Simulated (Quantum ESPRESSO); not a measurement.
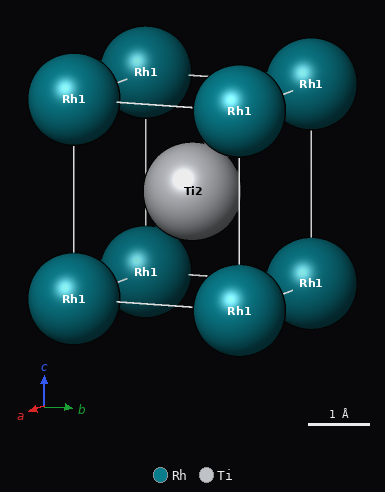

Fig. 1: The structure as given in the input (spheres-only view of the cell of the calculation, seen slightly off an axis; atoms are numbered from 1 in the order of the input). An atom can appear more than once, as a periodic image.

# Electronic-structure run, with input and output: TiRh (part 1 of 2)

TiRh (P4/mmm, 2 atoms in the cell), computed with Kohn-Sham DFT of a periodic cell, PBEsol, PseudoDojo 0.4.1 SR PBEsol standard, no spin polarisation (Quantum ESPRESSO 7.5).

The structure derives from an entry of the Crystallography Open Database.

The program's output
```
This program is part of the open-source Quantum ESPRESSO suite
     for quantum simulation of materials; please cite
         "P. Giannozzi et al., J. Phys.:Condens. Matter 21 395502 (2009);
         "P. Giannozzi et al., J. Phys.:Condens. Matter 29 465901 (2017);
         "P. Giannozzi et al., J. Chem. Phys. 152 154105 (2020);
          URL
     in publications or presentations arising from this work. More details at

     Message from routine setup:
     using ibrav=0 with symmetry is DISCOURAGED, use correct ibrav instead

     K-points division:     npool     =       2
     Subspace diagonalization in iterative solution of the eigenvalue problem:
     a serial algorithm will be used

     G-vector sticks info
     --------------------
     sticks:   dense  smooth     PW     G-vecs:    dense   smooth      PW
     Sum         885     885    261                22521    22521    3633

     Using Slab Decomposition

     bravais-lattice index     =            0
     lattice parameter (alat)  =       8.0000  a.u.
     unit-cell volume          =     201.8378 (a.u.)^3
     number of atoms/cell      =            2
     number of atomic types    =            2
     number of electrons       =        29.00
     number of Kohn-Sham states=           22
     kinetic-energy cutoff     =      88.0000  Ry
     charge density cutoff     =     352.0000  Ry
     scf convergence threshold =      4.0E-10
     mixing beta               =       0.5000
     number of iterations used =            8  plain     mixing
     Exchange-correlation= PBESOL
                           (   1   4  10   8   0   0   0)

     celldm(1)=   8.000000  celldm(2)=   0.000000  celldm(3)=   0.000000
     celldm(4)=   0.000000  celldm(5)=   0.000000  celldm(6)=   0.000000

     crystal axes: (cart. coord. in units of alat)
               a(1) = (   0.705813   0.000000   0.000000 )
               a(2) = (   0.000000   0.705813   0.000000 )
               a(3) = (   0.000000   0.000000   0.791323 )

     reciprocal axes: (cart. coord. in units 2 pi/alat)
               b(1) = (  1.416806  0.000000  0.000000 )
               b(2) = (  0.000000  1.416806  0.000000 )
               b(3) = (  0.000000  0.000000  1.263707 )

     PseudoPot. # 1 for Rh read from file:
     Rh.upf
     Pseudo is Norm-conserving + core correction, Zval = 17.0
     Generated using ONCVPSP code by D. R. Hamann
     Using radial grid of 1568 points,  6 beta functions with:
                l(1) =   0
                l(2) =   0
                l(3) =   1
                l(4) =   1
                l(5) =   2
                l(6) =   2

     PseudoPot. # 2 for Ti read from file:
     Ti.upf
     Pseudo is Norm-conserving + core correction, Zval = 12.0
     Generated using ONCVPSP code by D. R. Hamann
     Using radial grid of 1586 points,  6 beta functions with:
                l(1) =   0
                l(2) =   0
                l(3) =   1
                l(4) =   1
                l(5) =   2
                l(6) =   2

     atomic species   valence    mass     pseudopotential
     Rh               17.00   102.90550     Rh( 1.00)
     Ti               12.00    47.86700     Ti( 1.00)

     16 Sym. Ops., with inversion, found

   Cartesian axes

     site n.     atom                  positions (alat units)
         1        Rh     tau(   1) = (   0.0000000   0.0000000   0.0000000  )
         2        Ti     tau(   2) = (   0.3529064   0.3529064   0.3956614  )

     number of k points=    75  Fermi-Dirac smearing, width (Ry)=  0.0037
                       cart. coord. in units 2pi/alat
        k(    1) = (   0.0000000   0.0000000   0.0000000), wk =   0.0030864
        k(    2) = (   0.0000000   0.0000000   0.1579633), wk =   0.0061728
        k(    3) = (   0.0000000   0.0000000   0.3159267), wk =   0.0061728
        k(    4) = (   0.0000000   0.0000000   0.4738900), wk =   0.0061728
        k(    5) = (   0.0000000   0.0000000  -0.6318534), wk =   0.0030864
        k(    6) = (   0.0000000   0.1574229   0.0000000), wk =   0.0123457
        k(    7) = (   0.0000000   0.1574229   0.1579633), wk =   0.0246914
        k(    8) = (   0.0000000   0.1574229   0.3159267), wk =   0.0246914
        k(    9) = (   0.0000000   0.1574229   0.4738900), wk =   0.0246914
        k(   10) = (   0.0000000   0.1574229  -0.6318534), wk =   0.0123457
        k(   11) = (   0.0000000   0.3148459   0.0000000), wk =   0.0123457
        k(   12) = (   0.0000000   0.3148459   0.1579633), wk =   0.0246914
        k(   13) = (   0.0000000   0.3148459   0.3159267), wk =   0.0246914
        k(   14) = (   0.0000000   0.3148459   0.4738900), wk =   0.0246914
        k(   15) = (   0.0000000   0.3148459  -0.6318534), wk =   0.0123457
        k(   16) = (   0.0000000   0.4722688   0.0000000), wk =   0.0123457
        k(   17) = (   0.0000000   0.4722688   0.1579633), wk =   0.0246914
        k(   18) = (   0.0000000   0.4722688   0.3159267), wk =   0.0246914
        k(   19) = (   0.0000000   0.4722688   0.4738900), wk =   0.0246914
        k(   20) = (   0.0000000   0.4722688  -0.6318534), wk =   0.0123457
        k(   21) = (   0.0000000   0.6296918   0.0000000), wk =   0.0123457
        k(   22) = (   0.0000000   0.6296918   0.1579633), wk =   0.0246914
        k(   23) = (   0.0000000   0.6296918   0.3159267), wk =   0.0246914
        k(   24) = (   0.0000000   0.6296918   0.4738900), wk =   0.0246914
        k(   25) = (   0.0000000   0.6296918  -0.6318534), wk =   0.0123457
        k(   26) = (   0.1574229   0.1574229   0.0000000), wk =   0.0123457
        k(   27) = (   0.1574229   0.1574229   0.1579633), wk =   0.0246914
        k(   28) = (   0.1574229   0.1574229   0.3159267), wk =   0.0246914
        k(   29) = (   0.1574229   0.1574229   0.4738900), wk =   0.0246914
        k(   30) = (   0.1574229   0.1574229  -0.6318534), wk =   0.0123457
        k(   31) = (   0.1574229   0.3148459   0.0000000), wk =   0.0246914
        k(   32) = (   0.1574229   0.3148459   0.1579633), wk =   0.0493827
        k(   33) = (   0.1574229   0.3148459   0.3159267), wk =   0.0493827
        k(   34) = (   0.1574229   0.3148459   0.4738900), wk =   0.0493827
        k(   35) = (   0.1574229   0.3148459  -0.6318534), wk =   0.0246914
        k(   36) = (   0.1574229   0.4722688   0.0000000), wk =   0.0246914
        k(   37) = (   0.1574229   0.4722688   0.1579633), wk =   0.0493827
        k(   38) = (   0.1574229   0.4722688   0.3159267), wk =   0.0493827
        k(   39) = (   0.1574229   0.4722688   0.4738900), wk =   0.0493827
        k(   40) = (   0.1574229   0.4722688  -0.6318534), wk =   0.0246914
        k(   41) = (   0.1574229   0.6296918   0.0000000), wk =   0.0246914
        k(   42) = (   0.1574229   0.6296918   0.1579633), wk =   0.0493827
        k(   43) = (   0.1574229   0.6296918   0.3159267), wk =   0.0493827
        k(   44) = (   0.1574229   0.6296918   0.4738900), wk =   0.0493827
        k(   45) = (   0.1574229   0.6296918  -0.6318534), wk =   0.0246914
        k(   46) = (   0.3148459   0.3148459   0.0000000), wk =   0.0123457
        k(   47) = (   0.3148459   0.3148459   0.1579633), wk =   0.0246914
        k(   48) = (   0.3148459   0.3148459   0.3159267), wk =   0.0246914
        k(   49) = (   0.3148459   0.3148459   0.4738900), wk =   0.0246914
        k(   50) = (   0.3148459   0.3148459  -0.6318534), wk =   0.0123457
        k(   51) = (   0.3148459   0.4722688   0.0000000), wk =   0.0246914
        k(   52) = (   0.3148459   0.4722688   0.1579633), wk =   0.0493827
        k(   53) = (   0.3148459   0.4722688   0.3159267), wk =   0.0493827
        k(   54) = (   0.3148459   0.4722688   0.4738900), wk =   0.0493827
        k(   55) = (   0.3148459   0.4722688  -0.6318534), wk =   0.0246914
        k(   56) = (   0.3148459   0.6296918   0.0000000), wk =   0.0246914
        k(   57) = (   0.3148459   0.6296918   0.1579633), wk =   0.0493827
        k(   58) = (   0.3148459   0.6296918   0.3159267), wk =   0.0493827
        k(   59) = (   0.3148459   0.6296918   0.4738900), wk =   0.0493827
        k(   60) = (   0.3148459   0.6296918  -0.6318534), wk =   0.0246914
        k(   61) = (   0.4722688   0.4722688   0.0000000), wk =   0.0123457
        k(   62) = (   0.4722688   0.4722688   0.1579633), wk =   0.0246914
        k(   63) = (   0.4722688   0.4722688   0.3159267), wk =   0.0246914
        k(   64) = (   0.4722688   0.4722688   0.4738900), wk =   0.0246914
        k(   65) = (   0.4722688   0.4722688  -0.6318534), wk =   0.0123457
        k(   66) = (   0.4722688   0.6296918   0.0000000), wk =   0.0246914
        k(   67) = (   0.4722688   0.6296918   0.1579633), wk =   0.0493827
        k(   68) = (   0.4722688   0.6296918   0.3159267), wk =   0.0493827
        k(   69) = (   0.4722688   0.6296918   0.4738900), wk =   0.0493827
        k(   70) = (   0.4722688   0.6296918  -0.6318534), wk =   0.0246914
        k(   71) = (   0.6296918   0.6296918   0.0000000), wk =   0.0123457
        k(   72) = (   0.6296918   0.6296918   0.1579633), wk =   0.0246914
        k(   73) = (   0.6296918   0.6296918   0.3159267), wk =   0.0246914
        k(   74) = (   0.6296918   0.6296918   0.4738900), wk =   0.0246914
        k(   75) = (   0.6296918   0.6296918  -0.6318534), wk =   0.0123457

     Dense  grid:    22521 G-vectors     FFT dimensions: (  36,  36,  40)

     Initial potential from superposition of free atoms

     starting charge      28.9980, renormalised to      29.0000
     Starting wfcs are   20 randomized atomic wfcs +    2 random wfcs

     Self-consistent Calculation

     iteration #  1     ecut=    88.00 Ry     beta= 0.50
     Davidson diagonalization with overlap
     ethr =  1.00E-02,  avg # of iterations =  3.1

     total energy              =    -352.94439911 Ry
     estimated scf accuracy    <       0.43201541 Ry

     iteration #  2     ecut=    88.00 Ry     beta= 0.50
     Davidson diagonalization with overlap
     ethr =  1.49E-03,  avg # of iterations =  2.0

     total energy              =    -352.93285070 Ry
     estimated scf accuracy    <       1.87063814 Ry

     iteration #  3     ecut=    88.00 Ry     beta= 0.50
     Davidson diagonalization with overlap
     ethr =  1.49E-03,  avg # of iterations =  2.0

     total energy              =    -353.14014601 Ry
     estimated scf accuracy    <       0.00739366 Ry

     iteration #  4     ecut=    88.00 Ry     beta= 0.50
     Davidson diagonalization with overlap
     ethr =  2.55E-05,  avg # of iterations =  2.6

     total energy              =    -353.14121591 Ry
     estimated scf accuracy    <       0.00138160 Ry

     iteration #  5     ecut=    88.00 Ry     beta= 0.50
     Davidson diagonalization with overlap
     ethr =  4.76E-06,  avg # of iterations =  2.5

     total energy              =    -353.14133656 Ry
     estimated scf accuracy    <       0.00169482 Ry

     iteration #  6     ecut=    88.00 Ry     beta= 0.50
     Davidson diagonalization with overlap
     ethr =  4.76E-06,  avg # of iterations =  1.1

     total energy              =    -353.14154711 Ry
     estimated scf accuracy    <       0.00007100 Ry

     iteration #  7     ecut=    88.00 Ry     beta= 0.50
     Davidson diagonalization with overlap
     ethr =  2.45E-07,  avg # of iterations =  1.3

     total energy              =    -353.14155452 Ry
     estimated scf accuracy    <       0.00000016 Ry

     iteration #  8     ecut=    88.00 Ry     beta= 0.50
     Davidson diagonalization with overlap
     ethr =  5.67E-10,  avg # of iterations =  2.6

     total energy              =    -353.14155450 Ry
     estimated scf accuracy    <       0.00000042 Ry

     iteration #  9     ecut=    88.00 Ry     beta= 0.50
     Davidson diagonalization with overlap
     ethr =  5.67E-10,  avg # of iterations =  1.8

     total energy              =    -353.14155454 Ry
     estimated scf accuracy    <          3.5E-09 Ry

     iteration # 10     ecut=    88.00 Ry     beta= 0.50
     Davidson diagonalization with overlap
     ethr =  1.19E-11,  avg # of iterations =  2.0

     total energy              =    -353.14155454 Ry
     estimated scf accuracy    <          6.4E-10 Ry

     iteration # 11     ecut=    88.00 Ry     beta= 0.50
     Davidson diagonalization with overlap
     ethr =  2.20E-12,  avg # of iterations =  1.2

     End of self-consistent calculation

          k = 0.0000 0.0000 0.0000 (  2823 PWs)   bands (ev):

   -60.3353 -38.7598 -28.2191 -28.2003 -28.2003 -15.0610 -14.9652 -14.9652
    11.0010  13.2709  13.3837  16.0375  16.0375  16.7094  18.7875  19.6944
    21.0047  21.1152  21.1152  24.9301  28.3140  28.3140

          k = 0.0000 0.0000 0.1580 (  2819 PWs)   bands (ev):

   -60.3350 -38.7593 -28.2229 -28.1996 -28.1996 -15.0780 -14.9656 -14.9656
    11.2600  13.4233  13.4881  16.0545  16.0545  16.7620  18.5848  19.6504
    20.7815  20.7815  20.9187  24.0031  28.9571  28.9571

          k = 0.0000 0.0000 0.3159 (  2819 PWs)   bands (ev):

   -60.3343 -38.7582 -28.2321 -28.1981 -28.1981 -15.1187 -14.9667 -14.9667
    11.9785  13.7740  13.8216  16.1066  16.1066  16.8976  18.0696  19.4114
    20.0878  20.0878  20.7033  22.2423  30.5708  30.5708

          k = 0.0000 0.0000 0.4739 (  2811 PWs)   bands (ev):

   -60.3336 -38.7571 -28.2413 -28.1965 -28.1965 -15.1592 -14.9677 -14.9677
    12.9112  14.1338  14.3068  16.1791  16.1791  17.0487  17.4903  18.6579
    19.4832  19.4832  20.4735  21.0327  32.6661  32.6661

          k = 0.0000 0.0000-0.6319 (  2850 PWs)   bands (ev):

   -60.3334 -38.7567 -28.2451 -28.1959 -28.1959 -15.1758 -14.9682 -14.9682
    13.4034  14.3205  14.5967  16.2173  16.2173  17.1171  17.2155  18.0127
    19.2464  19.2464  20.3729  20.7299  34.4269  34.4270

          k = 0.0000 0.1574 0.0000 (  2827 PWs)   bands (ev):

   -60.3342 -38.7566 -28.2172 -28.2152 -28.1988 -15.0597 -15.0007 -14.9633
    11.2621  13.4070  13.5481  15.9596  16.1102  16.6256  18.8188  19.6070
    20.5351  20.6976  21.0068  25.8052  27.2688  28.9437

          k = 0.0000 0.1574 0.1580 (  2819 PWs)   bands (ev):

   -60.3339 -38.7560 -28.2217 -28.2144 -28.1981 -15.0761 -15.0002 -14.9635
    11.5093  13.5473  13.6573  15.9557  16.0652  16.7052  18.6662  19.5670
    20.2238  20.3509  21.0692  24.7828  27.8828  29.4849

          k = 0.0000 0.1574 0.3159 (  2819 PWs)   bands (ev):

   -60.3332 -38.7547 -28.2315 -28.2135 -28.1966 -15.1150 -14.9996 -14.9640
    12.1900  13.8537  14.0068  15.9539  16.0237  16.8107  18.2746  19.2202
    19.7689  19.8800  20.9248  22.8796  29.3097  30.9237

          k = 0.0000 0.1574 0.4739 (  2809 PWs)   bands (ev):

   -60.3325 -38.7533 -28.2411 -28.2126 -28.1951 -15.1534 -14.9994 -14.9646
    13.0654  14.1895  14.4140  16.0165  16.0555  16.7961  17.8476  18.4170
    19.5900  19.6526  20.6390  21.3416  30.9843  32.8992

          k = 0.0000 0.1574-0.6319 (  2822 PWs)   bands (ev):

   -60.3322 -38.7527 -28.2451 -28.2123 -28.1945 -15.1692 -14.9993 -14.9648
    13.5400  14.4336  14.4743  16.0976  16.1784  16.7416  17.6790  17.8228
    19.5105  19.6372  20.4741  20.8061  32.2301  32.8845

          k = 0.0000 0.3148 0.0000 (  2823 PWs)   bands (ev):

   -60.3313 -38.7486 -28.2529 -28.2125 -28.1949 -15.0899 -15.0564 -14.9584
    11.9894  13.7443  14.0288  15.7716  16.3093  16.4211  18.6420  19.5510
    19.6054  20.0503  20.7178  25.2044  27.6642  30.5433

          k = 0.0000 0.3148 0.1580 (  2824 PWs)   bands (ev):

   -60.3310 -38.7478 -28.2531 -28.2171 -28.1943 -15.0904 -15.0682 -14.9581
    12.1911  13.8380  14.1581  15.7410  16.0577  16.5922  18.6565  19.3024
    19.5624  19.8281  20.9494  25.3230  26.8211  30.8973

          k = 0.0000 0.3148 0.3159 (  2821 PWs)   bands (ev):

   -60.3304 -38.7457 -28.2537 -28.2284 -28.1929 -15.1083 -15.0799 -14.9574
    12.7131  14.0012  14.5656  15.7329  15.8370  16.5448  18.6208  18.7794
    19.5209  19.7533  21.1038  23.8250  27.3319  31.9439

          k = 0.0000 0.3148 0.4739 (  2816 PWs)   bands (ev):

   -60.3297 -38.7437 -28.2540 -28.2399 -28.1916 -15.1391 -15.0785 -14.9566
    13.3096  14.0831  14.9746  15.7715  16.0855  16.2754  18.1584  18.4991
    19.6456  20.0303  20.9555  21.9415  28.6978  31.7608

          k = 0.0000 0.3148-0.6319 (  2804 PWs)   bands (ev):

   -60.3294 -38.7428 -28.2537 -28.2451 -28.1910 -15.1523 -15.0774 -14.9563
    13.6262  14.0393  15.0719  15.8175  16.0821  16.7134  17.5669  18.4175
    19.9137  20.3345  20.7095  20.9836  29.8030  30.6346

          k = 0.0000 0.4723 0.0000 (  2827 PWs)   bands (ev):

   -60.3281 -38.7395 -28.2954 -28.2071 -28.1904 -15.1900 -15.0526 -14.9529
    12.9833  14.2073  14.6489  15.5736  16.2008  16.5704  18.1000  18.7580
    19.4536  19.7800  20.3554  23.2832  29.8768  32.6685

          k = 0.0000 0.4723 0.1580 (  2830 PWs)   bands (ev):

   -60.3278 -38.7383 -28.2962 -28.2126 -28.1900 -15.1867 -15.0642 -14.9520
    13.0793  14.2221  14.7259  15.6572  15.9825  16.5124  18.2747  18.6582
    19.5206  19.7558  20.6274  23.4533  28.4262  32.8659

          k = 0.0000 0.4723 0.3159 (  2825 PWs)   bands (ev):

   -60.3271 -38.7355 -28.2981 -28.2260 -28.1888 -15.1784 -15.0923 -14.9498
    13.2518  14.0645  15.2054  15.6633  15.9954  16.1928  18.5168  18.6554
    19.6267  19.8985  21.0258  23.3692  26.9443  31.4801

          k = 0.0000 0.4723 0.4739 (  2818 PWs)   bands (ev):

   -60.3265 -38.7327 -28.2998 -28.2395 -28.1876 -15.1696 -15.1208 -14.9475
    13.3873  13.7895  15.4879  15.7959  15.9645  16.6209  18.3536  18.9308
    19.6051  20.4550  21.1582  22.1290  27.1275  29.8087

          k = 0.0000 0.4723-0.6319 (  2812 PWs)   bands (ev):

   -60.3262 -38.7315 -28.3005 -28.2451 -28.1871 -15.1652 -15.1332 -14.9466
    13.5248  13.5738  15.5298  15.5355  16.2695  17.4816  17.7498  19.0094
    19.9877  20.9232  20.9502  21.0991  27.8189  28.7809

          k = 0.0000 0.6297 0.0000 (  2820 PWs)   bands (ev):

   -60.3259 -38.7335 -28.3230 -28.2036 -28.1876 -15.2546 -15.0502 -14.9493
    13.7793  14.6351  15.1185  15.4529  16.0636  16.7699  17.6104  18.3306
    19.1151  19.6796  20.0901  22.2549  32.1431  33.1416

          k = 0.0000 0.6297 0.1580 (  2827 PWs)   bands (ev):

   -60.3256 -38.7322 -28.3242 -28.2097 -28.1871 -15.2499 -15.0605 -14.9480
    13.7665  14.4921  14.8683  15.9055  16.0583  16.4697  17.8854  18.3560
    19.4791  19.7397  20.3130  22.2463  30.0736  31.8446

          k = 0.0000 0.6297 0.3159 (  2821 PWs)   bands (ev):

   -60.3250 -38.7288 -28.3270 -28.2244 -28.1860 -15.2383 -15.0855 -14.9448
    13.6167  13.9248  15.4718  15.5826  15.9356  16.9313  18.4466  18.4767
    19.7558  20.1818  20.7819  22.1119  28.0237  29.8156

          k = 0.0000 0.6297 0.4739 (  2810 PWs)   bands (ev):

   -60.3243 -38.7255 -28.3298 -28.2391 -28.1849 -15.2267 -15.1105 -14.9416
    13.4055  13.5463  15.3235  15.5178  16.4550  17.7942  18.6941  18.9853
    19.4934  20.8068  21.1546  21.5657  26.9016  28.3062

          k = 0.0000 0.6297-0.6319 (  2808 PWs)   bands (ev):

   -60.3241 -38.7241 -28.3309 -28.2451 -28.1845 -15.2219 -15.1208 -14.9402
    13.3041  13.4270  15.2376  15.3557  17.1154  18.0840  18.7910  19.2675
    19.3818  20.9879  21.0959  21.2481  26.6868  27.6899

          k = 0.1574 0.1574 0.0000 (  2828 PWs)   bands (ev):

   -60.3331 -38.7534 -28.2154 -28.2147 -28.2129 -15.0581 -15.0022 -14.9943
    11.5142  13.5493  13.6971  15.8133  16.2141  16.5207  18.8949  19.5292
    20.0135  20.4023  21.1239  26.4356  27.6329  28.0402

          k = 0.1574 0.1574 0.1580 (  2832 PWs)   bands (ev):

   -60.3328 -38.7527 -28.2202 -28.2141 -28.2122 -15.0740 -15.0007 -14.9948
    11.7539  13.7043  13.7858  15.8036  16.0857  16.6153  18.7688  19.4585
    19.7352  20.5943  20.7879  25.3888  28.2260  28.4514

          k = 0.1574 0.1574 0.3159 (  2820 PWs)   bands (ev):
```

The PBEsol band structure behind this (2 atoms in its input) needed 59 s on 2 MPI ranks of Arm Neoverse V1. The host was shared with other jobs.
